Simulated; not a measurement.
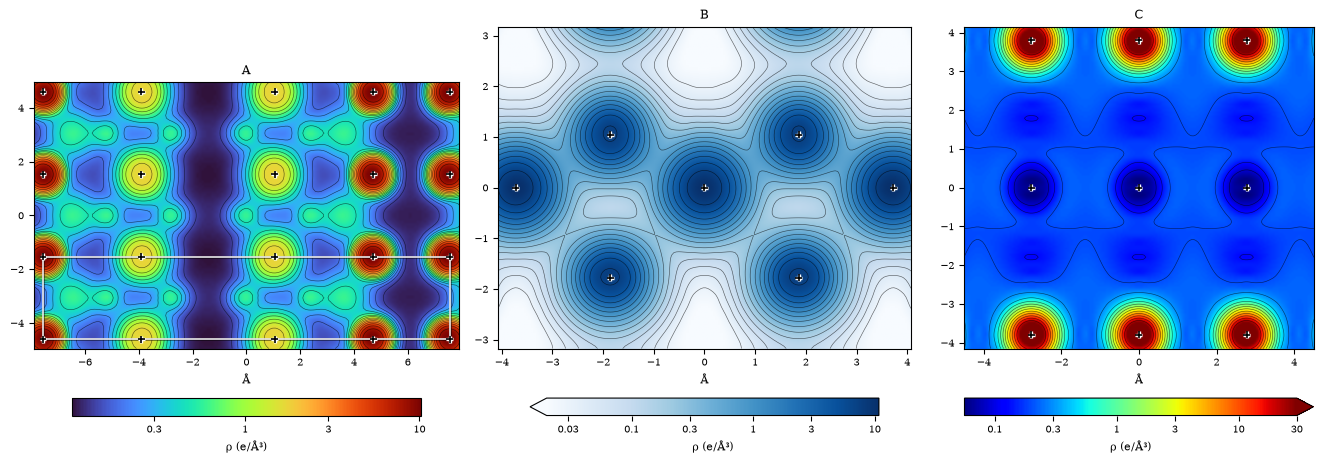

The valence pseudo-density of 3 systems, each on a plane through atoms (crosses mark nuclei in the plane).

These are results of DFT r2SCAN, scalar-relativistic, plane waves, PAW, not measurements.

System 1: Ti3C2, the (11̄0) plane of the conventional cell. Space group P6₃/mmc; a cell that goes back to a database of computed crystals (as listed there, or changed since), not necessarily the ambient phase; computed without spin polarisation.

```
CELL_PARAMETERS angstrom
3.06405 0.00000 0.00000
-1.53202 2.65354 0.00000
0.00000 0.00000 15.11852
ATOMIC_POSITIONS crystal
Ti 0.33333 0.66667 0.84420
Ti 0.66667 0.33333 0.34420
Ti 0.66667 0.33333 0.15580
Ti 0.33333 0.66667 0.65580
Ti 0.00000 0.00000 0.00000
Ti 0.00000 0.00000 0.50000
C 0.66667 0.33333 0.91416
C 0.33333 0.66667 0.41416
C 0.66667 0.33333 0.58584
C 0.33333 0.66667 0.08584
```

System 2: PbO2, the (010) plane of the conventional cell. Space group P4₂/nmc.

```xyz
6
Lattice="3.7238 0.0000 0.0000 0.0000 3.7238 0.0000 0.0000 0.0000 5.6462" Properties=species:S:1:pos:R:3 pbc="T T T"
Pb    0.0000    0.0000    0.0000
Pb    1.8619    1.8619    2.8231
O     0.0000    1.8619    1.7789
O     0.0000    1.8619    4.6020
O     1.8619    0.0000    3.8672
O     1.8619    0.0000    1.0441
```

System 3: Al3Cu, the (100) plane of the conventional cell. Space group P4/mmm; a cell that goes back to a database of computed crystals (as listed there, or changed since), not necessarily the ambient phase; computed without spin polarisation.

```yaml
crystal:
  lattice:
    - [2.77378, 0.00000, 0.00000]
    - [0.00000, 2.77378, 0.00000]
    - [0.00000, 0.00000, 7.59186]
  atoms:
    - { symbol: Al, position: [0.00000, 0.00000, 0.50000] }
    - { symbol: Al, position: [0.50000, 0.50000, 0.22264] }
    - { symbol: Al, position: [0.50000, 0.50000, 0.77736] }
    - { symbol: Cu, position: [0.00000, 0.00000, 0.00000] }
```

Q: Which map belongs to which system?

A: Panel A is system 1, Ti3C2: the plane holds Ti and C. Ti–Ti (2.85 Å): ρ at the midpoint is about 0.12 e/Å³. Panel B is system 2, PbO2: the plane holds Pb and O. Pb–O (2.13 Å): ρ at the midpoint is about 0.67 e/Å³. Panel C is system 3, Al3Cu: the plane holds Al and Cu. Al–Al (2.77 Å): ρ is about 0.22 e/Å³ halfway.

Time and hardware: 3 timed runs behind this (r2SCAN cell relaxation; inputs of 4 to 10 atoms) took 41 s to 3.9 min of wall time each, on 1 to 2 threads of various AMD EPYC and Intel Xeon processors. Launch command of the longest: `dft run input.yaml --threads 2 --pin off --max-ram 5120MiB --backend cpu --events-out ev --progress --plain --runs-dir out`. The hosts were shared with other jobs. The program was a development build.
